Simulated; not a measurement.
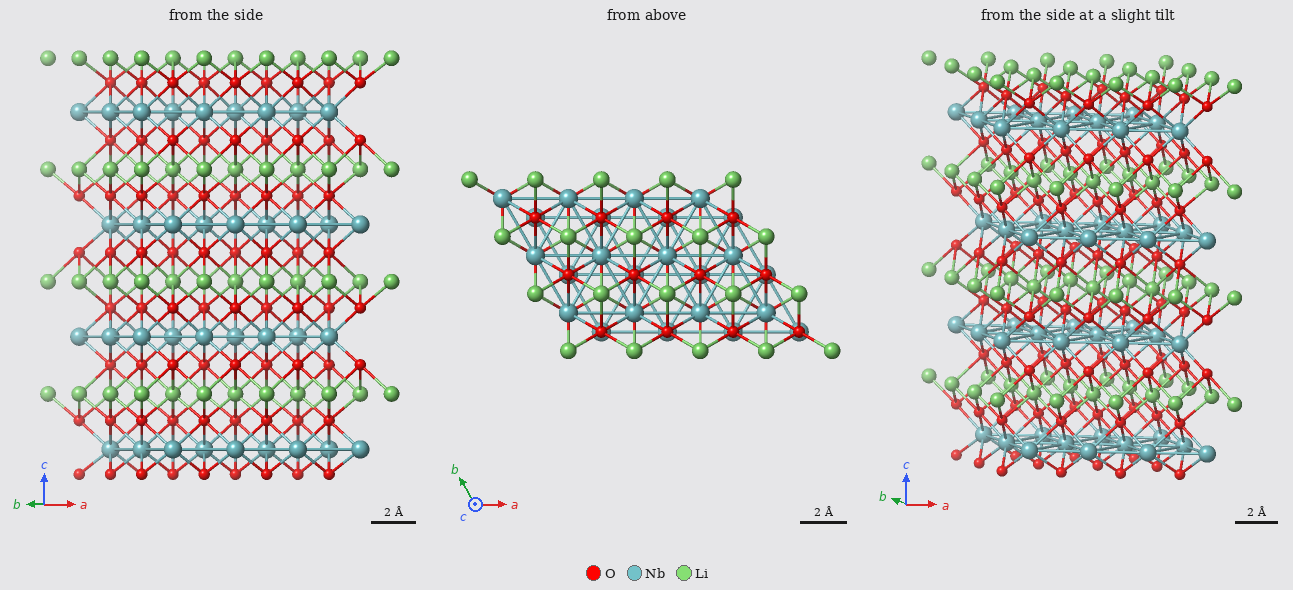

A ball-and-stick picture of a periodic slab, seen from the side, from above and from the side at a slight tilt. The surface normal points up in side views; the vacuum is left out. 4×3 cells are drawn in the plane, with atoms at the edges repeated.

The cell holds 4 Li, 4 Nb, 8 O. The slab was cut from bulk LiNbO2 (P6_3/mmc).

> Name the terminations.

The top face ends in Li, the bottom face in O. The faces differ, so the slab can carry a dipole.

> What is the slab's thickness, atom centre to atom centre?

About 19 Å from the lowest to the highest atom.

> Name the surface by its Miller indices.

(0 0 1).

Its origin is a structure as deposited in the Crystallography Open Database, from which, or from its relaxed cell, a slab was cut. The atoms were relaxed in a fixed cell with DFT PBEsol, scalar-relativistic, plane waves, PAW.

The PBEsol relaxation behind this (16 atoms in its input) took 1.8 min of wall time on 2 threads of Intel Xeon Platinum 8488C (Sapphire Rapids), with a peak memory of 0.7 GiB. The host was shared, and the program was a development build.
